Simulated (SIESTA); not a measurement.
**Energy of Cd$_{2}$SeS along an even scaling of the cell**

System: Cd$_{2}$SeS (P3m1, 4 atoms in the cell).
Method: Kohn-Sham DFT of a periodic cell, PBEsol, PseudoDojo 0.4 standard, converted to PSML, no spin polarisation (SIESTA 5.4.2).

The 7 runs differ only in the geometry, by an even scaling of the cell at fixed fractional positions. The structure derives from a Materials Project entry.

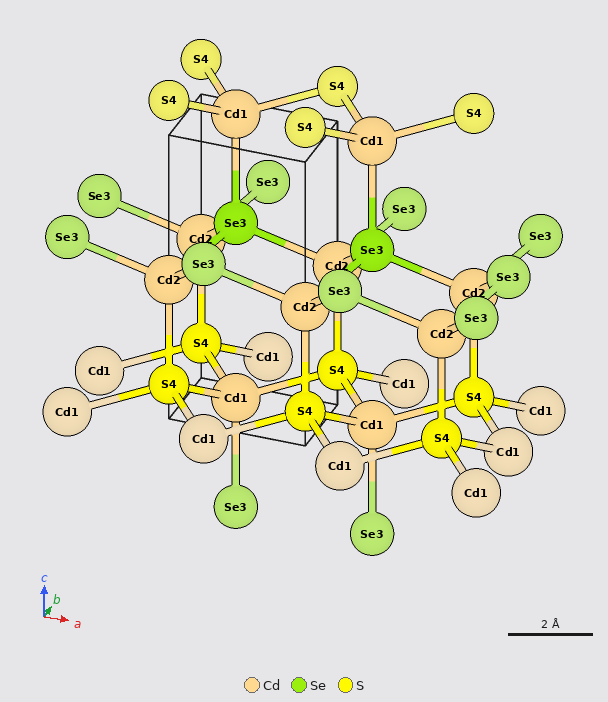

Figure 1. The structure of run 4 (ball-and-stick view of the cell of the calculation, repeated 2 × 1 × 1, seen slightly off an axis; neighbours outside the cell are drawn fainter; atoms are numbered from 1 in the order of the input). An atom can appear more than once, as a periodic image.

## Input of run 4
```
SystemName                      Cd2SeS
SystemLabel                     Cd2SeS
NumberOfSpecies                 3
NumberOfAtoms                   4
%block ChemicalSpeciesLabel
  1  48 Cd
  2  34 Se
  3  16 S
%endblock ChemicalSpeciesLabel

LatticeConstant                 1.0 Ang
%block LatticeVectors
     4.2976524075     0.0000000000     0.0000000000
    -2.1488262038     3.7218761616     0.0000000000
     0.0000000000     0.0000000000     7.0078730001
%endblock LatticeVectors
AtomicCoordinatesFormat         Fractional
%block AtomicCoordinatesAndAtomicSpecies
     0.3333333333     0.6666666667     0.0096440000  1  Cd
     0.0000000000     0.0000000000     0.4902270000  1  Cd
     0.3333333333     0.6666666667     0.6257460000  2  Se
     0.0000000000     0.0000000000     0.1223820000  3  S
%endblock AtomicCoordinatesAndAtomicSpecies

%block kgrid.MonkhorstPack
    7   0   0  0.0
    0   7   0  0.0
    0   0   4  0.0
%endblock kgrid.MonkhorstPack
XC.Functional                   GGA
XC.Authors                      PBEsol
PAO.BasisSize                   DZP
PAO.EnergyShift                 0.003 Ry
Mesh.Cutoff                     800 Ry
OccupationFunction              FD
ElectronicTemperature           0.05 eV
MaxSCFIterations                120
SCF.MustConverge                false
SCF.Mixer.Method                Pulay
SCF.Mixer.Weight                0.25
SCF.Mixer.History               8
SCF.DM.Tolerance                5.0e-05
SCF.H.Tolerance                 1.0e-03 eV
WriteForces                     true
Charge.Mulliken                 end
%block PAO.Basis
  Cd 5
  n=4 0 2
    2.625 0.000
  n=5 0 2
    7.504 0.000
  n=4 1 2
    2.973 0.000
  n=5 1 1
    7.504
  n=4 2 2
    4.584 0.000
  Se 4
  n=4 0 2
    5.129 0.000
  n=4 1 2
    6.708 0.000
  n=3 2 2
    2.662 0.000
  n=4 2 1
    6.708
%endblock PAO.Basis
```

Command:
```bash
siesta Cd2SeS.fdf > Cd2SeS.out 2>&1
```

Lattice vectors (Å) and fractional positions of run 4:
```
   4.297652    0.000000    0.000000
  -2.148826    3.721876    0.000000
   0.000000    0.000000    7.007873
Cd  0.333333  0.666667  0.009644
Cd  0.000000  0.000000  0.490227
Se  0.333333  0.666667  0.625746
S   0.000000  0.000000  0.122382
```

Run 5 differs from it as follows:
```diff
-     4.2976524075     0.0000000000     0.0000000000
-    -2.1488262038     3.7218761616     0.0000000000
-     0.0000000000     0.0000000000     7.0078730001
+     4.3261145112     0.0000000000     0.0000000000
+    -2.1630572556     3.7465250664     0.0000000000
+     0.0000000000     0.0000000000     7.0542841076
```

## Results, with one run withheld

| run | volume per atom (Å³) | free energy per atom, from the lowest run given (meV) | pressure (GPa) | gap on the mesh (eV) |
| --- | --- | --- | --- | --- |
| 1 | 26.342 | 0.00 | 0.37 | 0.93 |
| 2 | 26.902 | 0.86 | −0.84 | 0.87 |
| 3 | 27.463 | 5.71 | −1.91 | 0.82 |
| 4 | 28.023 | 14.06 | −2.85 | 0.77 |
| 5 | 28.584 | ? | ? | ? |
| 6 | 29.144 | 39.99 | −4.42 | 0.66 |
| 7 | 29.705 | 56.65 | −5.08 | 0.61 |

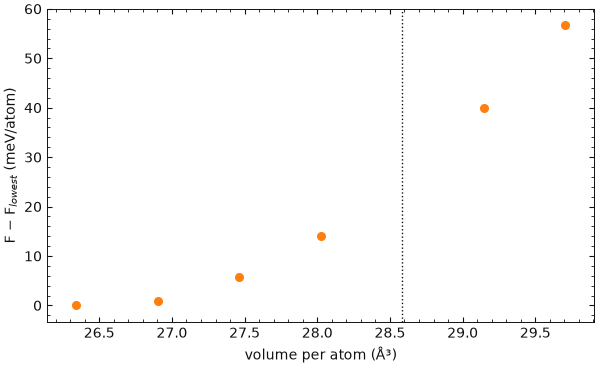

Figure 2. Free energy per atom of the runs given; the dotted line marks run 5.

Estimate the energy of run 5 from the others.

A cubic polynomial in V^(−2/3) (the Birch–Murnaghan form), fitted to the 6 runs given, misses them by at most 0.05 meV per atom. With x = V^(−2/3) − 0.10874 Å⁻², it reads F = 11.779 − 6371 x + 8.3213e+05 x² + 4.0676e+06 x³ (meV per atom). At run 5 it gives 25.66 meV per atom, and the run itself gives 25.58. The slope of the fit gives a pressure −dF/dV of −3.71 GPa there, and the run prints −3.69 GPa. The fit has its minimum at 26.513 Å³ per atom, where V d²F/dV² gives 59.6 GPa. Cell shape and fractional positions are held, so this is the stiffness under even scaling; the relaxed bulk modulus wasn't computed. The gap on the mesh goes, without turning, from 0.93 eV in run 1 to 0.61 eV in run 7; run 5 has 0.71 eV. These are gaps of this functional on this mesh, which can miss the band edges; they aren't the measured gap.

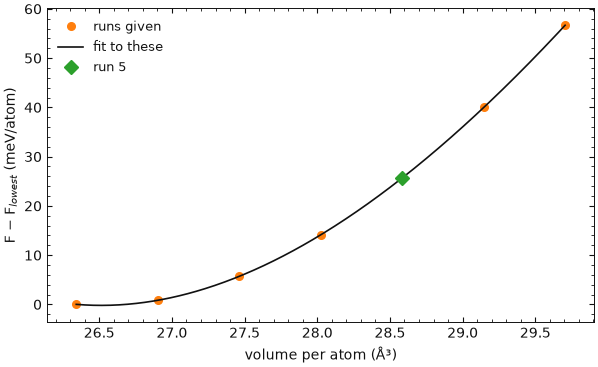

Figure 3. The fit and the withheld run.

## Some lines of the output (run 5)
```
[...]
outcell: Cell volume (Ang**3)        :    114.3351
stepf: Fermi-Dirac step function
siesta: Etot    =    -13127.841833
siesta: FreeEng =    -13127.841833
        iscf     Eharris(eV)        E_KS(eV)     FreeEng(eV)     dDmax    Ef(eV) dHmax(eV)
siesta: E_KS(eV) =           -13131.1852
siesta: E_KS - E_eggbox =    -13131.1852
siesta: Etot    =    -13131.185227
siesta: FreeEng =    -13131.185240
siesta:         Fermi =      -4.628730
siesta: Cell volume =        114.335106 Ang**3
    Orbital volume contribution        =           3.040742 eV
```

Notes: Points of doubt noted for this run: mulliken charges of long orbitals. With a small basis of atomic orbitals these values can differ much from converged plane-wave results.

Run times: 7 timed runs behind this (PBEsol single point; inputs of 4 atoms) took 86 s to 2 min of wall time each (median 1.7 min), on one thread of Intel Xeon Platinum 8375C (Ice Lake). Launch command of the longest: `siesta < Cd2SeS.fdf > Cd2SeS.out 2>&1`. The hosts were shared with other jobs.
